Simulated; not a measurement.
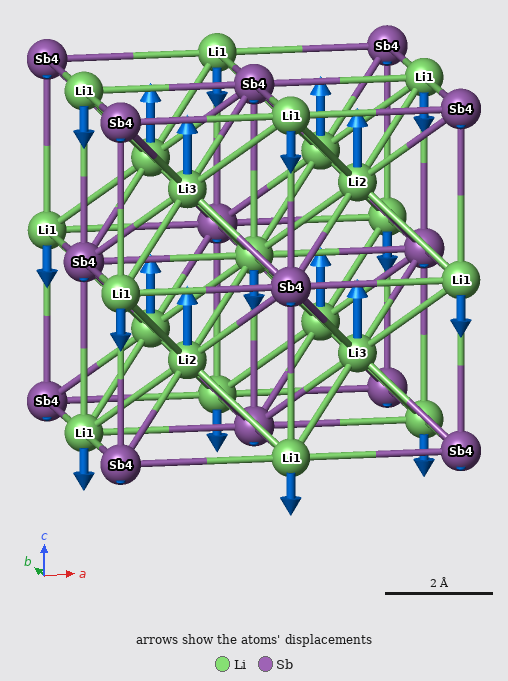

Lattice vibrations of solid Li3Sb, space group Fm-3m (No. 225), at the zone centre. The optical levels lie at 166 (×3), 328 (×3), 331 (×3) cm⁻¹. One mode is drawn. Displacements are drawn as blue arrows; their common scale and sign are arbitrary. Style: ball-and-stick. Shown: the conventional cell (4 times the calculation's cell), slightly off an axis. Lengths and directions refer to the drawn axes.

Level of theory: DFT PBE, scalar-relativistic, plane waves, PAW. Settings: plane-wave cutoff 420 eV; k-point mesh 8 × 8 × 8; occupations gaussian; smearing width 0.05 eV; no spin polarisation.

Frequencies are those without the non-analytic (LO–TO) term.

Which of these frequencies is the drawn mode's?

Answer. The level at 331 cm⁻¹. This is the T₁u mode (triply degenerate; one member of the set is drawn), the highest optical level, infrared-active by symmetry. The Li (8c) sublattice moves against the Li (4b) and Sb sublattices, along c; the kinetic energy is shared as Li 96 %, Sb 4 %.

Timing: the PBE phonon run behind this needed 5.7 s of wall time on 2 threads of Intel Xeon 6975P-C (Granite Rapids), with a peak memory of 0.54 GiB. Command: `dft run input.yaml --threads 2 --pin off --max-ram 5120MiB --backend cpu --events-out ev --progress --plain --runs-dir out`. The host was shared, and the program was a development build.
